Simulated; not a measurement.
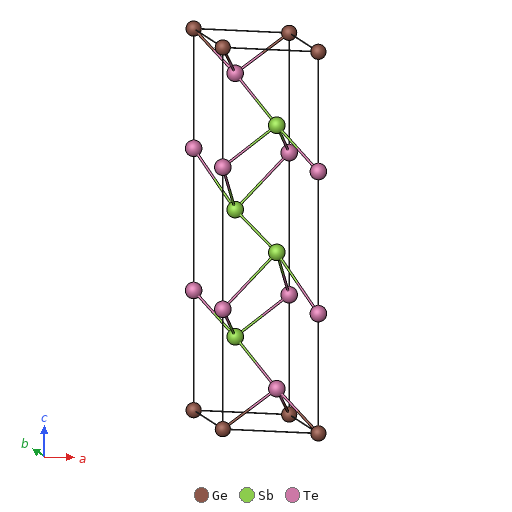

System: GeSb₄Te₄, space group P-3m1 (No. 164). The picture shows the cell.

Starting cell:
```
CELL_PARAMETERS angstrom
4.26655 0.00000 0.00000
-2.13328 3.69494 0.00000
0.00000 0.00000 16.97954
ATOMIC_POSITIONS crystal
Ge 0.00000 0.00000 0.00000
Sb 0.33333 0.66667 0.54590
Sb 0.66667 0.33333 0.45410
Sb 0.66667 0.33333 0.78721
Sb 0.33333 0.66667 0.21279
Te 0.33333 0.66667 0.90311
Te 0.66667 0.33333 0.09689
Te 0.00000 0.00000 0.68615
Te 0.00000 0.00000 0.31385
```

Computed with an electronic-structure code: elastic stress-strain coefficients at zero temperature from small strains of the given cell, Voigt order xx yy zz yz xz xy, Cartesian axes of the cell vectors; plane waves with PAW datasets, Γ-centred k mesh. Level: PBEsol, no spin polarisation.

- wave cutoff: 420 eV
- k mesh: 12×12×2
- occupations: Fermi–Dirac
- smearing width: 0.15 eV
- ions: relaxed
- strain amplitude: 0.005

What does the calculation give for the Young's modulus as a function of direction in the xy, xz and yz planes?

Over all directions E runs from 36 to 120 GPa, a ratio of 3.3, a strong anisotropy. E is 49 GPa along x, 49 GPa along y and 36 GPa along z, and 94 GPa along the body diagonal x + y + z. The Hill averages are K = 45 GPa and G = 26 GPa, Poisson's ratio 0.26; K/G = 1.73.

Stiffness matrix C (GPa), Voigt order:
```
      xx     yy    zz     yz    xz    xy
xx  82.9   25.2  33.4   20.2   0.0   0.0
yy  25.2   82.9  33.4  -20.2   0.0   0.0
zz  33.4   33.4  57.1    0.0   0.0   0.0
yz  20.2  -20.2   0.0   42.3   0.0   0.0
xz   0.0    0.0   0.0    0.0  42.3  20.2
xy   0.0    0.0   0.0    0.0  20.2  28.8
```

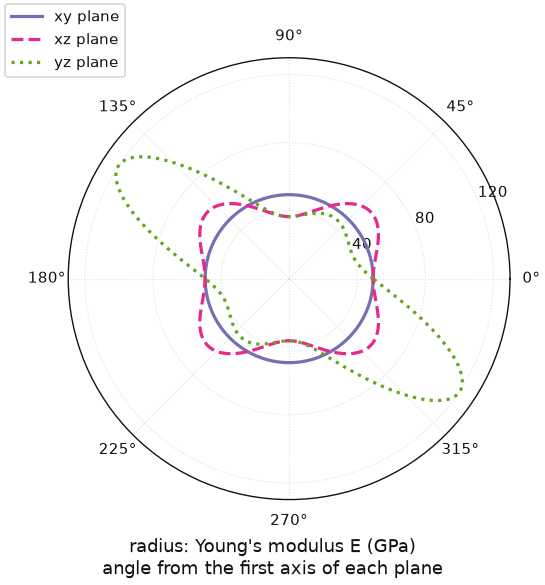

Keep in mind: metal sensitive to the k mesh.

Cost: the PBEsol elastic-constant run behind this (9 atoms in its input) needed 11 min on 4 threads of Intel Xeon 6975P-C (Granite Rapids), with a peak memory of 2.1 GiB. Command: `dft run input.yaml --threads 4 --pin off --max-ram 12288MiB --backend cpu --events-out ev --progress --plain --runs-dir out`. The host was shared with other jobs. The program was a development build.
